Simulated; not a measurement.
A periodic structure is given below.

```cif
data_structure
_symmetry_space_group_name_H-M 'P 1'
_symmetry_Int_Tables_number 1
_cell_length_a 3.8434
_cell_length_b 3.8434
_cell_length_c 3.8434
_cell_angle_alpha 90.000
_cell_angle_beta 90.000
_cell_angle_gamma 90.000
_cell_volume 56.77
loop_
_atom_site_label
_atom_site_type_symbol
_atom_site_fract_x
_atom_site_fract_y
_atom_site_fract_z
_atom_site_occupancy
Ca1 Ca 0.00000 0.00000 0.00000 1
In1 In 0.50000 0.50000 0.50000 1
```

Question: Say what kind of structure these coordinates give.

Answer: The material is CaIn. It is primitive cubic, space group Pm-3m (No. 221). The structure type is caesium chloride (CsCl, B2) type. Cell content 1 Ca, 1 In; Z = 1. Ca is coordinated by eight In in a cubic arrangement at 3.33 Å. Each In atom has eight Ca in a cubic arrangement at 3.33 Å around it. The bonds build a three-dimensional framework.

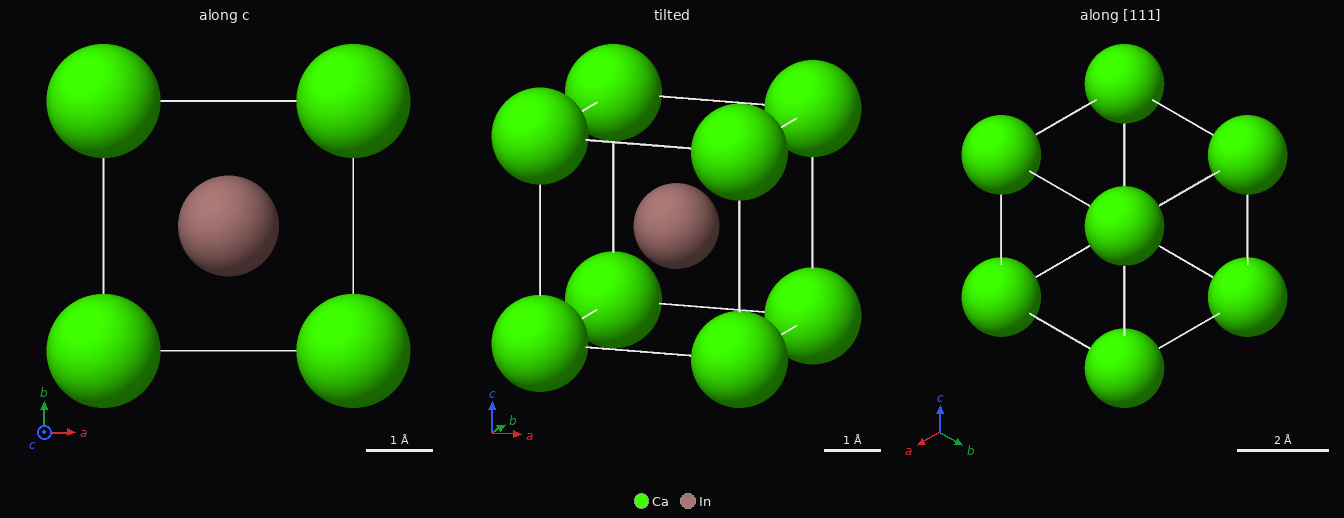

Structure drawing (spheres-only), viewed along the c axis, slightly off an axis and along [111]. One conventional unit cell is framed, with atoms on its boundary repeated. Colours: calcium green, indium brown.

Source of the structure: a structure listed in the Materials Project. Earlier steps of the study may have refined or changed the cell and positions. It was run through an electronic-structure code as a DFT input.

Time and hardware: the PBE single point behind this (16 atoms in its input) took 1.3 s of wall time on 4 threads (processor not recorded). Launch command: `dft run input.yaml --threads 4 --pin off --max-ram 5120MiB --backend cpu --events-out ev --progress --plain --runs-dir out`. The program was a development build.
